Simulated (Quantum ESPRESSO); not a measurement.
# Geometry relaxation of CuAu (part 1 of 2)

- system: CuAu (P4/mmm, 2 atoms in the cell)
- method: Kohn-Sham DFT of a periodic cell, PBEsol, GBRV 1.5 PBEsol, no spin polarisation (Quantum ESPRESSO 7.5)

The structure derives from an entry of the Crystallography Open Database.

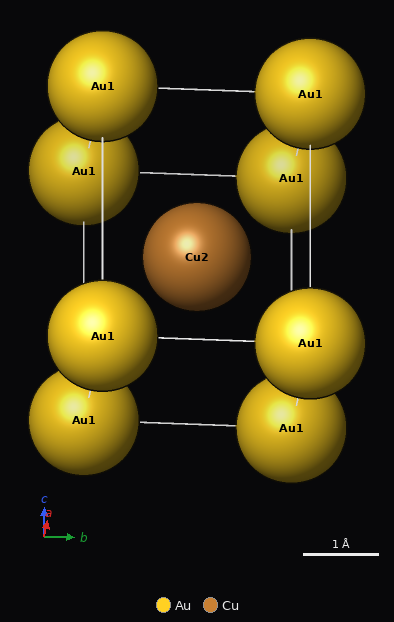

Fig. 1: The structure as given in the input (spheres-only view of the cell of the calculation, seen at an oblique angle; atoms are numbered from 1 in the order of the input). An atom can appear more than once, as a periodic image.

## Results in brief

| quantity | value |
| --- | --- |
| outcome | converged |
| space group (tolerance 0.01 Å) | P4/mmm (123) |
| electrons treated | 30 |
| free energy | −7051.4053 eV |
| Fermi energy | 15.531 eV |
| gap on the k-point mesh | none (metallic) |
| pressure | −3.93 GPa |
| final volume | 29.11 Å³ |
| largest force (length of the vector) | under 0.001 eV/Å |
| hardware | 2 threads of Intel Xeon @ 2.70GHz, 189 GiB of memory available, shared host |
| wall time | 19 s (CPU time 37 s) |
| peak memory | 0.32 GiB |

## Notes

Points of doubt noted for this run: coarse mesh. Spin–orbit coupling is left out, which matters for Au.

## The input
```
&CONTROL
  calculation = 'relax'
  prefix = 'pwscf'
  outdir = './tmp'
  pseudo_dir = './pseudo'
  tprnfor = .true.
  tstress = .true.
  disk_io = 'low'
  nstep = 40
  forc_conv_thr = 0.0004
  etot_conv_thr = 1d-05
/
&SYSTEM
  ibrav = 0
  A = 2.81074946
  nat = 2
  ntyp = 2
  ecutwfc = 56
  ecutrho = 448
  nbnd = 22
  occupations = 'smearing'
  smearing = 'fd'
  degauss = 0.00367493
/
&ELECTRONS
  conv_thr = 4d-10
  electron_maxstep = 120
  mixing_beta = 0.5
/
&IONS
  ion_dynamics = 'bfgs'
/
ATOMIC_SPECIES
Au   196.9666 au_pbesol_v1.uspp.F.UPF
Cu    63.5460 cu_pbesol_v1.2.uspp.F.UPF
CELL_PARAMETERS alat
   0.9999999983    0.0000000000    0.0000000000
   0.0000000000    0.9999999983    0.0000000000
   0.0000000000    0.0000000000    1.3110382311
ATOMIC_POSITIONS alat
Au     0.0000000000    0.0000000000    0.0000000000
Cu     0.4999999991    0.4999999991    0.6555191155
K_POINTS automatic
6 6 5 0 0 0
```

Command:
```bash
OMP_NUM_THREADS=1 mpirun -n 2 pw.x -nk 2 -in pw.in > pw.out
```

## What the program printed
```
This program is part of the open-source Quantum ESPRESSO suite
     for quantum simulation of materials; please cite
         "P. Giannozzi et al., J. Phys.:Condens. Matter 21 395502 (2009);
         "P. Giannozzi et al., J. Phys.:Condens. Matter 29 465901 (2017);
         "P. Giannozzi et al., J. Chem. Phys. 152 154105 (2020);
          URL
     in publications or presentations arising from this work. More details at

     Message from routine setup:
     using ibrav=0 with symmetry is DISCOURAGED, use correct ibrav instead

     K-points division:     npool     =       2
     Subspace diagonalization in iterative solution of the eigenvalue problem:
     a serial algorithm will be used

     G-vector sticks info
     --------------------
     sticks:   dense  smooth     PW     G-vecs:    dense   smooth      PW
     Sum        1005     505    161                31523    11177    1971

     Using Slab Decomposition

     bravais-lattice index     =            0
     lattice parameter (alat)  =       5.3115  a.u.
     unit-cell volume          =     196.4619 (a.u.)^3
     number of atoms/cell      =            2
     number of atomic types    =            2
     number of electrons       =        30.00
     number of Kohn-Sham states=           22
     kinetic-energy cutoff     =      56.0000  Ry
     charge density cutoff     =     448.0000  Ry
     scf convergence threshold =      4.0E-10
     mixing beta               =       0.5000
     number of iterations used =            8  plain     mixing
     energy convergence thresh.=      1.0E-05
     force convergence thresh. =      4.0E-04
     Exchange-correlation= SLA  PW   PSX  PSC
                           (   1   4  10   8   0   0   0)
     nstep                     =           40

     celldm(1)=   5.311547  celldm(2)=   0.000000  celldm(3)=   0.000000
     celldm(4)=   0.000000  celldm(5)=   0.000000  celldm(6)=   0.000000

     crystal axes: (cart. coord. in units of alat)
               a(1) = (   1.000000   0.000000   0.000000 )
               a(2) = (   0.000000   1.000000   0.000000 )
               a(3) = (   0.000000   0.000000   1.311038 )

     reciprocal axes: (cart. coord. in units 2 pi/alat)
               b(1) = (  1.000000  0.000000  0.000000 )
               b(2) = (  0.000000  1.000000  0.000000 )
               b(3) = (  0.000000  0.000000  0.762754 )

     PseudoPot. # 1 for Au read from file:
     au_pbesol_v1.uspp.F.UPF
     Pseudo is Ultrasoft + core correction, Zval = 11.0
     Generated by new atomic code, or converted to UPF format
     Using radial grid of  985 points,  7 beta functions with:
                l(1) =   0
                l(2) =   0
                l(3) =   1
                l(4) =   1
                l(5) =   2
                l(6) =   2
                l(7) =   3
     Q(r) pseudized with  6 coefficients,  rinner =    1.900   1.900   1.900
                                                       1.900   1.900   1.900
                                                       1.900

     PseudoPot. # 2 for Cu read from file:
     cu_pbesol_v1.2.uspp.F.UPF
     Pseudo is Ultrasoft + core correction, Zval = 19.0
     Generated by new atomic code, or converted to UPF format
     Using radial grid of  867 points,  6 beta functions with:
                l(1) =   0
                l(2) =   0
                l(3) =   1
                l(4) =   1
                l(5) =   2
                l(6) =   2
     Q(r) pseudized with  8 coefficients,  rinner =    1.150   1.150   1.150
                                                       1.150   1.150

     atomic species   valence    mass     pseudopotential
     Au               11.00   196.96660     Au( 1.00)
     Cu               19.00    63.54600     Cu( 1.00)

     16 Sym. Ops., with inversion, found

   Cartesian axes

     site n.     atom                  positions (alat units)
         1        Au     tau(   1) = (   0.0000000   0.0000000   0.0000000  )
         2        Cu     tau(   2) = (   0.5000000   0.5000000   0.6555191  )

     number of k points=    30  Fermi-Dirac smearing, width (Ry)=  0.0037
                       cart. coord. in units 2pi/alat
        k(    1) = (   0.0000000   0.0000000   0.0000000), wk =   0.0111111
        k(    2) = (   0.0000000   0.0000000   0.1525509), wk =   0.0222222
        k(    3) = (   0.0000000   0.0000000   0.3051017), wk =   0.0222222
        k(    4) = (   0.0000000   0.1666667   0.0000000), wk =   0.0444444
        k(    5) = (   0.0000000   0.1666667   0.1525509), wk =   0.0888889
        k(    6) = (   0.0000000   0.1666667   0.3051017), wk =   0.0888889
        k(    7) = (   0.0000000   0.3333333   0.0000000), wk =   0.0444444
        k(    8) = (   0.0000000   0.3333333   0.1525509), wk =   0.0888889
        k(    9) = (   0.0000000   0.3333333   0.3051017), wk =   0.0888889
        k(   10) = (   0.0000000  -0.5000000   0.0000000), wk =   0.0222222
        k(   11) = (   0.0000000  -0.5000000   0.1525509), wk =   0.0444444
        k(   12) = (   0.0000000  -0.5000000   0.3051017), wk =   0.0444444
        k(   13) = (   0.1666667   0.1666667   0.0000000), wk =   0.0444444
        k(   14) = (   0.1666667   0.1666667   0.1525509), wk =   0.0888889
        k(   15) = (   0.1666667   0.1666667   0.3051017), wk =   0.0888889
        k(   16) = (   0.1666667   0.3333333   0.0000000), wk =   0.0888889
        k(   17) = (   0.1666667   0.3333333   0.1525509), wk =   0.1777778
        k(   18) = (   0.1666667   0.3333333   0.3051017), wk =   0.1777778
        k(   19) = (   0.1666667  -0.5000000   0.0000000), wk =   0.0444444
        k(   20) = (   0.1666667  -0.5000000   0.1525509), wk =   0.0888889
        k(   21) = (   0.1666667  -0.5000000   0.3051017), wk =   0.0888889
        k(   22) = (   0.3333333   0.3333333   0.0000000), wk =   0.0444444
        k(   23) = (   0.3333333   0.3333333   0.1525509), wk =   0.0888889
        k(   24) = (   0.3333333   0.3333333   0.3051017), wk =   0.0888889
        k(   25) = (   0.3333333  -0.5000000   0.0000000), wk =   0.0444444
        k(   26) = (   0.3333333  -0.5000000   0.1525509), wk =   0.0888889
        k(   27) = (   0.3333333  -0.5000000   0.3051017), wk =   0.0888889
        k(   28) = (  -0.5000000  -0.5000000   0.0000000), wk =   0.0111111
        k(   29) = (  -0.5000000  -0.5000000   0.1525509), wk =   0.0222222
        k(   30) = (  -0.5000000  -0.5000000   0.3051017), wk =   0.0222222

     Dense  grid:    31523 G-vectors     FFT dimensions: (  36,  36,  48)

     Smooth grid:    11177 G-vectors     FFT dimensions: (  25,  25,  36)

     Check: negative core charge=   -0.000002

     Initial potential from superposition of free atoms

     starting charge      28.9999, renormalised to      30.0000
     Starting wfcs are   22 randomized atomic wfcs

     Self-consistent Calculation

     iteration #  1     ecut=    56.00 Ry     beta= 0.50
     Davidson diagonalization with overlap
     ethr =  1.00E-02,  avg # of iterations =  4.6

     total energy              =    -517.76364737 Ry
     estimated scf accuracy    <       1.30044394 Ry

     iteration #  2     ecut=    56.00 Ry     beta= 0.50
     Davidson diagonalization with overlap
     ethr =  4.33E-03,  avg # of iterations =  2.0

     total energy              =    -518.19011695 Ry
     estimated scf accuracy    <       0.43783090 Ry

     iteration #  3     ecut=    56.00 Ry     beta= 0.50
     Davidson diagonalization with overlap
     ethr =  1.46E-03,  avg # of iterations =  1.9

     total energy              =    -518.25431102 Ry
     estimated scf accuracy    <       0.08556892 Ry

     iteration #  4     ecut=    56.00 Ry     beta= 0.50
     Davidson diagonalization with overlap
     ethr =  2.85E-04,  avg # of iterations =  2.3

     total energy              =    -518.26687104 Ry
     estimated scf accuracy    <       0.00630912 Ry

     iteration #  5     ecut=    56.00 Ry     beta= 0.50
     Davidson diagonalization with overlap
     ethr =  2.10E-05,  avg # of iterations =  3.4

     total energy              =    -518.26835104 Ry
     estimated scf accuracy    <       0.00143901 Ry

     iteration #  6     ecut=    56.00 Ry     beta= 0.50
     Davidson diagonalization with overlap
     ethr =  4.80E-06,  avg # of iterations =  4.5

     total energy              =    -518.26870869 Ry
     estimated scf accuracy    <       0.00007496 Ry

     iteration #  7     ecut=    56.00 Ry     beta= 0.50
     Davidson diagonalization with overlap
     ethr =  2.50E-07,  avg # of iterations =  2.9

     total energy              =    -518.26872722 Ry
     estimated scf accuracy    <       0.00000080 Ry

     iteration #  8     ecut=    56.00 Ry     beta= 0.50
     Davidson diagonalization with overlap
     ethr =  2.67E-09,  avg # of iterations =  5.6

     total energy              =    -518.26872865 Ry
     estimated scf accuracy    <       0.00000029 Ry

     iteration #  9     ecut=    56.00 Ry     beta= 0.50
     Davidson diagonalization with overlap
     ethr =  9.62E-10,  avg # of iterations =  2.1

     total energy              =    -518.26872872 Ry
     estimated scf accuracy    <          4.4E-09 Ry

     iteration # 10     ecut=    56.00 Ry     beta= 0.50
     Davidson diagonalization with overlap
     ethr =  1.45E-11,  avg # of iterations =  5.4

     total energy              =    -518.26872873 Ry
     estimated scf accuracy    <          6.9E-10 Ry

     iteration # 11     ecut=    56.00 Ry     beta= 0.50
     Davidson diagonalization with overlap
     ethr =  2.30E-12,  avg # of iterations =  2.3

     End of self-consistent calculation

          k = 0.0000 0.0000 0.0000 (  1401 PWs)   bands (ev):

   -96.3302 -53.8872 -53.8761 -53.8761   5.7328   8.9406   9.1135  11.5130
    11.5130  12.5629  12.7680  13.4622  13.9096  14.1367  14.1367  17.6009
    23.5747  25.5221  25.5221  32.3220  32.3825  33.0459

          k = 0.0000 0.0000 0.1526 (  1389 PWs)   bands (ev):

   -96.3302 -53.8874 -53.8761 -53.8761   6.2079   9.0225   9.2658  11.6054
    11.6054  12.6344  12.6434  13.3222  13.8272  13.8543  13.8543  15.3419
    26.4470  26.4470  26.5928  30.9550  32.1640  34.8599

          k = 0.0000 0.0000 0.3051 (  1368 PWs)   bands (ev):

   -96.3302 -53.8877 -53.8761 -53.8761   7.3046   9.1675   9.5567  11.8078
    11.8078  12.3365  12.4298  12.7772  13.3328  13.3708  13.3708  13.6670
    28.8382  28.8382  30.0908  30.5505  32.0734  32.0734

          k = 0.0000 0.1667 0.0000 (  1403 PWs)   bands (ev):
```
